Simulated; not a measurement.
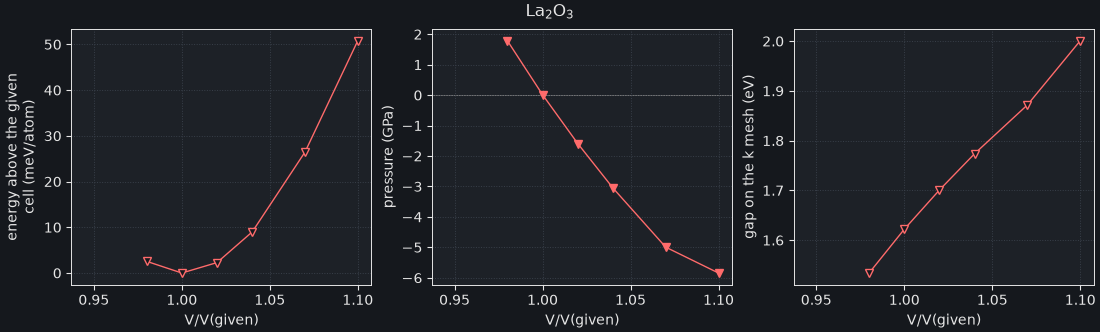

The plot gives the computed energy above the given cell, pressure and gap on the k mesh against V/V(given) for La₂O₃, space group P6/mmm (No. 191).

Cell as given: a = 6.371 Å, b = 6.371 Å, c = 3.287 Å, α = 90.00°, β = 90.00°, γ = 120.00°; 5 atoms.

Computed with an electronic-structure code: plane-wave density functional theory, PAW datasets, Gaussian smearing 0.05 eV: equation of state, the given cell scaled in volume with shape and atoms relaxed at each volume (as far as symmetry leaves them free); third-order Birch-Murnaghan fit. Level: PBE, no spin polarisation.

```csv
setting,value
PAW set,soft_2
wave cutoff,420 eV
k mesh,6×6×8
```

V(given) is 23.11 Å³/atom.

The points at V/V(given) 0.945 and 0.960 are left out of the plot. What values does the calculation give there?

| V/V(given) | energy above the given cell (meV/atom) | pressure (GPa) | gap on the k mesh (eV) |
| --- | --- | --- | --- |
| 0.945 | 20.21 | 5.3 | 1.365 |
| 0.960 | 10.46 | 3.7 | 1.441 |

Note: the potential is rough where the density is thin (voids or gaps).

Wall-clock times with 5 atoms in the input, where recorded: PBE fixed-volume relaxation (7 runs), 12 to 18 s each; PBE single point, 24 s. They ran on 4 threads of AMD EPYC 7R13 (Zen 3). Each time covers all that its run computed. The hosts were shared, so the times are rough. The program was a development build.
